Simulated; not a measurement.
Geometry relaxation, with input and output: Ti3Al11 (part 2 of 2)

The same run, continued: Ti3Al11 (slab, 14 atoms in the cell); DFT PBEsol, scalar-relativistic, plane waves, PAW, no spin polarisation; cutoff 420 eV, 6×6×1 k-mesh, Gaussian smearing of 0.1 eV. The structure derives from a Materials Project entry. The input holds or restrains some coordinates. It belongs to a series of runs on one base structure; here: clean slab, lower half held.

Geometry of the input (Å; fractional positions):
```
5.0569  0.0000  0.0000
2.1779  4.5638  0.0000
0.0000  0.0000  25.0940
Al 0.5000  0.0000  0.3387
Al -0.0000  0.5000  0.3387
Ti 0.5000  0.5000  0.3925
Al 0.0000  0.0000  0.3925
Al -0.0000  0.5000  0.4462
Al 0.5000  0.0000  0.4462
Ti 0.0000  0.0000  0.5000
Al 0.5000  0.5000  0.5000
Al 0.5000  0.0000  0.5538
Al -0.0000  0.5000  0.5538
Ti 0.5000  0.5000  0.6075
Al 0.0000  0.0000  0.6075
Al -0.0000  0.5000  0.6613
Al 0.5000  0.0000  0.6613
```

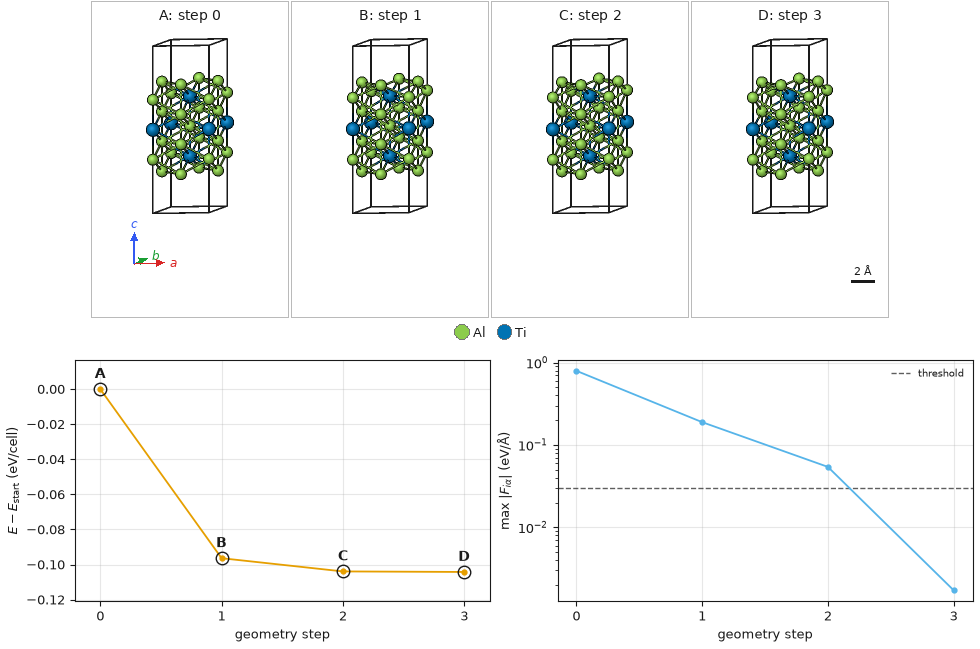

Fig. 1: Frames of the restrained relaxation (ball-and-stick view of the cell of the calculation, with the vacuum cut short, seen slightly off an axis) above the curves, on which the letters mark them (the first geometry is step 0 here and step 1 in the log).

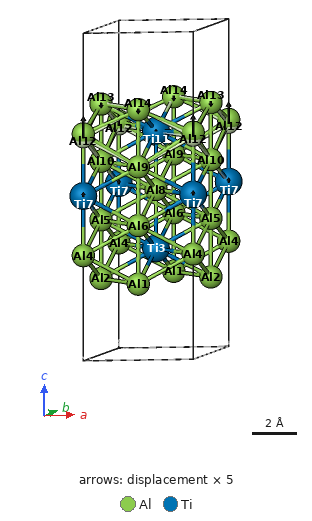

Fig. 2: Start (faint) and end (solid) with the displacements as black arrows, magnified 5 times (ball-and-stick view of the cell of the calculation, with the vacuum cut short, seen slightly off an axis). The energy falls by 0.104 eV per cell of the calculation in 3 geometry steps. Largest force component left free by the constraints: 0.8 eV/Å at the start, 0.0017 eV/Å at the end. The largest move is that of Al12, 0.21 Å. Largest moves by element: Al 0.21 Å, Ti 0.05 Å. The lattice vectors keep their values. Among the contacts that change: Ti7–Al12 2.698 → 2.860 Å, Al12–Al13 2.866 → 2.750 Å, Al10–Al12 2.866 → 2.967 Å, Al10–Al13 2.698 → 2.633 Å. (Atoms are counted from 1 in the order of the input.)

```
SCF converged after 6 iterations
Free energy (F): -13192.459826 eV
Harris-Foulkes:  -13192.459826 eV  (|F-HF|=6.62e-9)
Internal energy: -13192.408943 eV  (E = F + TS)
E sigma→0 (E₀):  -13192.434384 eV
Entropy (-TS):   -0.050883 eV (-3.634 meV/atom)
Fermi energy:    0.956783 eV
Dipole field:    D = -0.000639 V/Å  (p = -0.002046 e·Å, saw-weighted, corrected)
Work function:   Φ+ = 4.2340 eV   Φ− = 4.2180 eV
Levels:          The Fermi level and band energies are counted from a zero that moves with the ramp; work functions are not
--- Per-component energies (eV) ---
  E_band       = -1002.953032
  E_kinetic    = 1065.202830
  E_local      = -36110.709055  (includes V_loc(G=0)·N_el)
  E_nonlocal   = 146.888827
  E_hartree    = 17565.098411
  E_xc         = -719.900564
  E_vxc        = -680.370236  (∫ρ·V_xc dr)
  E_paw        = -8071.957810  (= ΣΔE_a)
  E_vpaw       = -554.151978  (= ΣTr[D̂ρ^β])
  E_aug_tail   = 0.000316  (compensation charges beyond the density's cutoff)
  E_efield     = 0.000001  (sawtooth field / dipole correction)
  E_vefield    = 0.000801  (∫n·V_field dr)
  E_ewald      = 12932.339420
  E_core_change = 0.628682  (= ΣΔE_core)
  E_smearing   = -0.050883  (= −TS)
  E_closure    = -0.000000  (closes the sum)
  Σ components = -13192.459826   (vs F -13192.459826, Δ=0.00e0)
--- Forces (eV/Å), atoms counted from 1 ---
  atom   1  Al    -0.00000000     0.00000000     0.40286898
  atom   2  Al     0.00000000     0.00000000     0.40286898
  atom   3  Ti     0.00000000     0.00000000    -0.07034875
  atom   4  Al    -0.00000000     0.00000000    -0.67156656
  atom   5  Al     0.00000000     0.00000000    -0.03233493
  atom   6  Al     0.00000000    -0.00000000    -0.03233493
  atom   7  Ti     0.00000000    -0.00000000    -0.00034126
  atom   8  Al     0.00000000     0.00000000     0.00018588
  atom   9  Al     0.00000000     0.00000000    -0.00035235
  atom  10  Al     0.00000000     0.00000000    -0.00035235
  atom  11  Ti     0.00000000    -0.00000000     0.00083576
  atom  12  Al     0.00000000     0.00000000     0.00171995
  atom  13  Al     0.00000000     0.00000000    -0.00042820
  atom  14  Al     0.00000000     0.00000000    -0.00042820
  max |Σ_I F_I| component: 8.00e-6 eV/Å
--- Band table (eV; the first three rows and the last of 13) ---
  k-point 0: bands = ["-55.2962", "-55.2442", "-55.2086", "-31.7948", "-31.7421", "-31.6435", "-31.6365", "-31.6302", "-31.6206", "-31.6039", "-31.5801", "-31.5681", "-8.7555", "-7.8328", "-6.4246", "-4.2717", "-3.1064", "-2.8279", "-2.5751", "-2.3395", "-2.0838", "-1.6660", "-1.5278", "-1.4219", "-1.2807", "-1.1462", "-0.8541", "-0.8477", "-0.5078", "-0.1822", "-0.1497", "-0.1058", "0.2752", "0.5527", "0.6742", "0.8404", "0.8878", "1.8543", "2.3281", "2.4607", "2.9090", "2.9859", "3.1676", "3.1751", "3.2564", "3.3727", "3.6690", "3.7058", "3.8096"]
  k-point 1: bands = ["-55.2962", "-55.2441", "-55.2085", "-31.7947", "-31.7421", "-31.6449", "-31.6359", "-31.6304", "-31.6201", "-31.6045", "-31.5803", "-31.5683", "-8.5551", "-7.6388", "-6.2485", "-4.3220", "-4.1196", "-3.5929", "-2.8616", "-2.7167", "-1.7651", "-1.6997", "-1.6738", "-1.4575", "-1.4057", "-0.7194", "-0.5398", "-0.4592", "-0.2795", "-0.2543", "-0.0101", "0.0410", "0.1745", "0.3832", "0.5155", "0.7610", "1.1417", "2.0885", "2.3156", "2.5737", "2.7089", "2.8459", "2.9425", "3.0069", "3.4570", "3.6469", "3.8702", "3.9031", "4.0982"]
  k-point 2: bands = ["-55.2962", "-55.2441", "-55.2085", "-31.7947", "-31.7420", "-31.6473", "-31.6348", "-31.6308", "-31.6196", "-31.6056", "-31.5806", "-31.5687", "-7.9663", "-7.0726", "-5.9588", "-5.4896", "-4.9380", "-3.8132", "-3.6652", "-2.9639", "-2.3779", "-2.1216", "-1.7532", "-1.7257", "-1.6027", "-0.8904", "-0.5132", "-0.1750", "-0.0247", "0.0115", "0.1990", "0.4990", "0.5936", "0.6307", "0.9104", "1.2949", "1.4477", "2.1263", "2.2601", "2.4301", "2.5907", "2.7510", "2.8188", "3.0642", "3.5031", "3.9190", "3.9588", "4.1287", "4.2328"]
  k-point 12: bands = ["-55.2962", "-55.2441", "-55.2085", "-31.7945", "-31.7417", "-31.6441", "-31.6363", "-31.6318", "-31.6212", "-31.6044", "-31.5819", "-31.5695", "-7.2229", "-6.4418", "-6.1508", "-5.2528", "-5.1268", "-4.7595", "-3.7572", "-3.5624", "-2.9746", "-2.5714", "-2.4133", "-1.6963", "-1.2702", "-1.2257", "-1.2079", "-0.5722", "0.0133", "0.2201", "0.2276", "0.7203", "0.7556", "1.2470", "1.3769", "1.5201", "1.6200", "1.7624", "1.8634", "2.1093", "2.5347", "2.6431", "2.8814", "3.3975", "3.5344", "3.6895", "3.8441", "4.1818", "4.6681"]
--- Relaxed structure (4 steps of the walk, 4 accepted, 0 SCFs on fresh bases) ---
  F+E_penalty+E_count = -13192.45982566 eV   max|allowed force component| = 1.720e-3 eV/Å
  atoms:
    - { symbol: Al, position: [0.5, 0.0, 0.3387263901] }
    - { symbol: Al, position: [0.0, 0.5, 0.3387263901] }
    - { symbol: Ti, position: [0.5, 0.49999999999999994, 0.39248426000000003] }
    - { symbol: Al, position: [0.0, 0.0, 0.39248426000000003] }
    - { symbol: Al, position: [0.0, 0.5, 0.44624213000000007] }
    - { symbol: Al, position: [0.5, 0.0, 0.44624213000000007] }
    - { symbol: Ti, position: [2.4396980699607264e-35, -2.90124143762209e-35, 0.5019834194426138] }
    - { symbol: Al, position: [0.5, 0.49999999999999994, 0.5005466324607176] }
    - { symbol: Al, position: [0.5, 0.0, 0.5541079365754829] }
    - { symbol: Al, position: [0.0, 0.5, 0.5541079365754829] }
    - { symbol: Ti, position: [0.5, 0.49999999999999994, 0.6083841793048722] }
    - { symbol: Al, position: [-7.897908600032157e-35, 9.494971977672393e-35, 0.6159509012868921] }
    - { symbol: Al, position: [0.0, 0.5, 0.6590355929376138] }
    - { symbol: Al, position: [0.5, 0.0, 0.6590355929376138] }
```

## Trajectory as extended XYZ (Å, eV, eV/Å), 4 frames, from step=1 to step=4
```
14
Lattice="5.0569 0.0000 0.0000 2.1779 4.5638 0.0000 0.0000 0.0000 25.0940" Properties=species:S:1:pos:R:3:forces:R:3 step=1 energy=-13192.35562
Al    2.5284    0.0000    8.5000    0.0000   0.0000   0.3978
Al    1.0890    2.2819    8.5000    0.0000   0.0000   0.3978
Ti    3.6174    2.2819    9.8490    0.0000   0.0000  -0.1548
Al    0.0000    0.0000    9.8490    0.0000   0.0000  -0.7952
Al    1.0890    2.2819   11.1980    0.0000   0.0000  -0.1112
Al    2.5284    0.0000   11.1980    0.0000   0.0000  -0.1112
Ti    0.0000    0.0000   12.5470    0.0000   0.0000   0.0000
Al    3.6174    2.2819   12.5470    0.0000   0.0000   0.0000
Al    2.5284    0.0000   13.8960    0.0000   0.0000   0.1112
Al    1.0890    2.2819   13.8960    0.0000   0.0000   0.1112
Ti    3.6174    2.2819   15.2450    0.0000   0.0000   0.1548
Al    0.0000    0.0000   15.2450    0.0000   0.0000   0.7952
Al    1.0890    2.2819   16.5940    0.0000   0.0000  -0.3978
Al    2.5284    0.0000   16.5940    0.0000   0.0000  -0.3978
14
Lattice="5.0569 0.0000 0.0000 2.1779 4.5638 0.0000 0.0000 0.0000 25.0940" Properties=species:S:1:pos:R:3:forces:R:3 step=2 energy=-13192.45198
Al    2.5284    0.0000    8.5000    0.0000   0.0000   0.4055
Al    1.0890    2.2819    8.5000    0.0000   0.0000   0.4055
Ti    3.6174    2.2819    9.8490    0.0000   0.0000  -0.0419
Al    0.0000    0.0000    9.8490    0.0000   0.0000  -0.6297
Al    1.0890    2.2819   11.1980    0.0000   0.0000   0.0046
Al    2.5284    0.0000   11.1980    0.0000   0.0000   0.0046
Ti    0.0000    0.0000   12.6097    0.0000   0.0000  -0.1550
Al    3.6174    2.2819   12.5685    0.0000   0.0000   0.0078
Al    2.5284    0.0000   13.9144    0.0000   0.0000  -0.1071
Al    1.0890    2.2819   13.9144    0.0000   0.0000  -0.1071
Ti    3.6174    2.2819   15.2926    0.0000   0.0000  -0.1892
Al    0.0000    0.0000   15.4315    0.0000   0.0000   0.1187
Al    1.0890    2.2819   16.5238    0.0000   0.0000   0.1411
Al    2.5284    0.0000   16.5238    0.0000   0.0000   0.1411
14
Lattice="5.0569 0.0000 0.0000 2.1779 4.5638 0.0000 0.0000 0.0000 25.0940" Properties=species:S:1:pos:R:3:forces:R:3 step=3 energy=-13192.45952
Al    2.5284    0.0000    8.5000    0.0000   0.0000   0.4011
Al    1.0890    2.2819    8.5000    0.0000   0.0000   0.4011
Ti    3.6174    2.2819    9.8490    0.0000   0.0000  -0.0791
Al    0.0000    0.0000    9.8490    0.0000   0.0000  -0.6857
Al    1.0890    2.2819   11.1980    0.0000   0.0000  -0.0321
Al    2.5284    0.0000   11.1980    0.0000   0.0000  -0.0321
Ti    0.0000    0.0000   12.5919    0.0000   0.0000   0.0542
Al    3.6174    2.2819   12.5580    0.0000   0.0000   0.0174
Al    2.5284    0.0000   13.9071    0.0000   0.0000  -0.0178
Al    1.0890    2.2819   13.9071    0.0000   0.0000  -0.0178
Ti    3.6174    2.2819   15.2634    0.0000   0.0000   0.0275
Al    0.0000    0.0000   15.4611    0.0000   0.0000  -0.0199
Al    1.0890    2.2819   16.5401    0.0000   0.0000  -0.0084
Al    2.5284    0.0000   16.5401    0.0000   0.0000  -0.0084
14
Lattice="5.0569 0.0000 0.0000 2.1779 4.5638 0.0000 0.0000 0.0000 25.0940" Properties=species:S:1:pos:R:3:forces:R:3 step=4 energy=-13192.45983
Al    2.5284    0.0000    8.5000    0.0000   0.0000   0.4029
Al    1.0890    2.2819    8.5000    0.0000   0.0000   0.4029
Ti    3.6174    2.2819    9.8490    0.0000   0.0000  -0.0703
Al    0.0000    0.0000    9.8490    0.0000   0.0000  -0.6716
Al    1.0890    2.2819   11.1980    0.0000   0.0000  -0.0323
Al    2.5284    0.0000   11.1980    0.0000   0.0000  -0.0323
Ti    0.0000    0.0000   12.5968    0.0000   0.0000  -0.0003
Al    3.6174    2.2819   12.5607    0.0000   0.0000   0.0002
Al    2.5284    0.0000   13.9048    0.0000   0.0000  -0.0004
Al    1.0890    2.2819   13.9048    0.0000   0.0000  -0.0004
Ti    3.6174    2.2819   15.2668    0.0000   0.0000   0.0008
Al    0.0000    0.0000   15.4567    0.0000   0.0000   0.0017
Al    1.0890    2.2819   16.5378    0.0000   0.0000  -0.0004
Al    2.5284    0.0000   16.5378    0.0000   0.0000  -0.0004
```

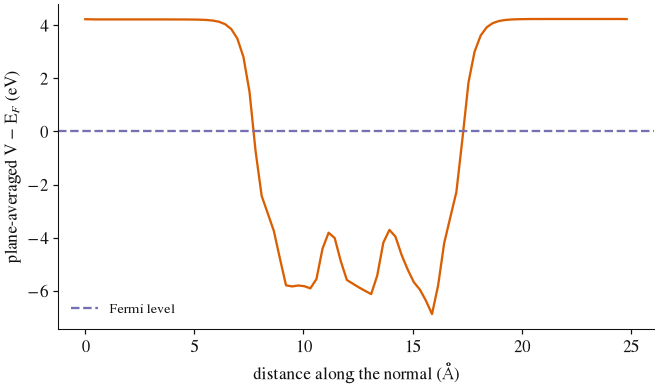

Fig. 3: Plane average of the electrostatic potential energy of an electron across the cell, from the Fermi level. The vacuum level lies 4.23 eV above the Fermi level.

## Key numbers

- outcome: converged under the restraints of the input
- electrons treated: 69
- free energy: −13192.4598 eV
- work function, top face: 4.23 eV
- work function, bottom face: 4.22 eV
- Fermi energy: 0.957 eV
- gap on the k-point mesh: none (metallic)
- final volume: 579.14 Å³
- work function (upper face): 4.23 eV
- largest force (length of the vector) at the end, held atoms and coordinates included: 0.672 eV/Å
- wall time: 37 s (CPU time 72 s)
- peak memory: 0.92 GiB

Hardware: 2 threads of Intel Xeon 6975P-C (Granite Rapids). The host was shared, and the program was a development build.
